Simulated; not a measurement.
Consider Rh.

```yaml
crystal:
  lattice:
    - [1.59328, 0.00000, -1.59328]
    - [-1.59328, 1.59328, 0.00000]
    - [5.41714, 5.41714, 5.41714]
  atoms:
    - { symbol: Rh, position: [0.00000, 0.00000, 0.00000] }
    - { symbol: Rh, position: [0.66667, 0.33333, 0.33333] }
    - { symbol: Rh, position: [0.33333, 0.66667, 0.66667] }
```

Space group R-3m; computed pressure about 106 GPa in this cell; computed without spin polarisation.

Method: DFT PBEsol, scalar-relativistic, plane waves, PAW.

What can the converged valence pseudo-density and electron localisation function tell about the bonding?

Rh–Rh (2.25 Å): the density is about 0.84 e/Å³ at the midpoint; the ELF is about 0.25 at the midpoint (no localised pair shows between them).

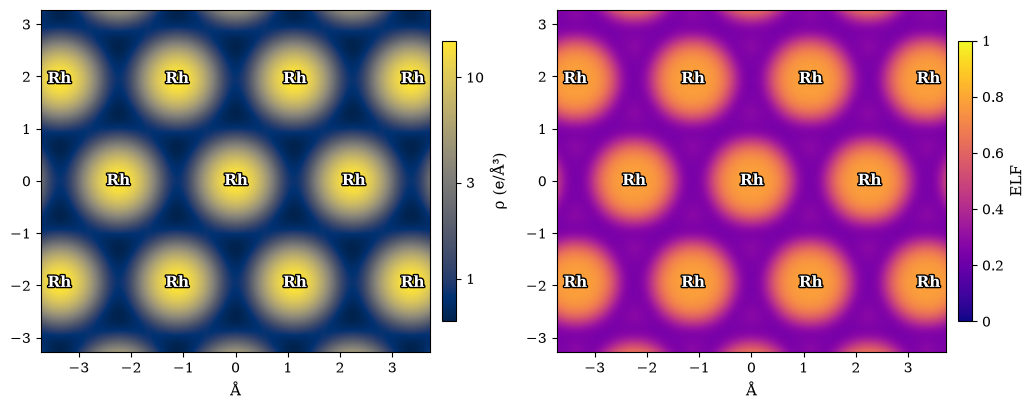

Computed valence pseudo-density and electron localisation function on the (001) plane of the conventional cell, in this order. 

In a PAW calculation such maps are meaningful between the atoms, not at the nuclei.

Cost: a run of the PBEsol single point behind this took 16 s on one thread of Intel Xeon Platinum 8375C (Ice Lake), with a peak memory of 0.54 GiB. The host was shared with other jobs. The program was a development build.
